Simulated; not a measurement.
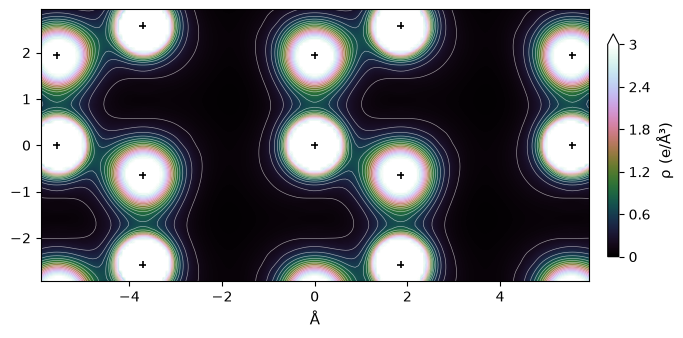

The valence electron density on a plane through atoms (crosses mark nuclei in the plane).

The calculation used an electronic-structure code, DFT r2SCAN, scalar-relativistic, plane waves, PAW.

Candidates:
A. Cu, a = 2.53 Å, b = 2.53 Å, c = 3.78 Å, α = 90.00°, β = 90.00°, γ = 120.00°. Space group P6₃/mmc; a structure from a database of computed crystals, not necessarily the ambient phase; changed on purpose from its base cell (strain +0.000 along x and y, -0.080 along z, atoms carried along); computed pressure about 19 GPa in this cell; computed without spin polarisation.
B. Al2Cu, a = 5.73 Å, b = 5.73 Å, c = 5.73 Å, α = 90.00°, β = 90.00°, γ = 90.00°. Space group Fm-3m; a cell that goes back to a database of computed crystals (as listed there, or changed since), not necessarily the ambient phase; computed without spin polarisation.
C. GaN, a = 3.18 Å, b = 5.56 Å, c = 5.17 Å, α = 90.00°, β = 90.00°, γ = 90.00°. Space group Cmc2₁; changed on purpose from its base cell (strain +0.0100 x Voigt [0, 1, 0, 0, 0, 0], atoms carried along).

### Which system is this?

Candidate C: GaN on the (100) plane of the conventional cell, which holds Ga and N. Ga–N (1.94 Å): ρ at the midpoint is about 0.78 e/Å³.

Wall times: r2SCAN single point (2 runs, 2 to 4 atoms), 22 to 40 s each on one thread of Intel Xeon at 2.7 GHz; r2SCAN cell relaxation (3 atoms), 88 s on one thread of Arm Neoverse V2. The times give a sense of scale, and aren't a controlled comparison. The hosts were shared, so the times are rough. The program was a development build.
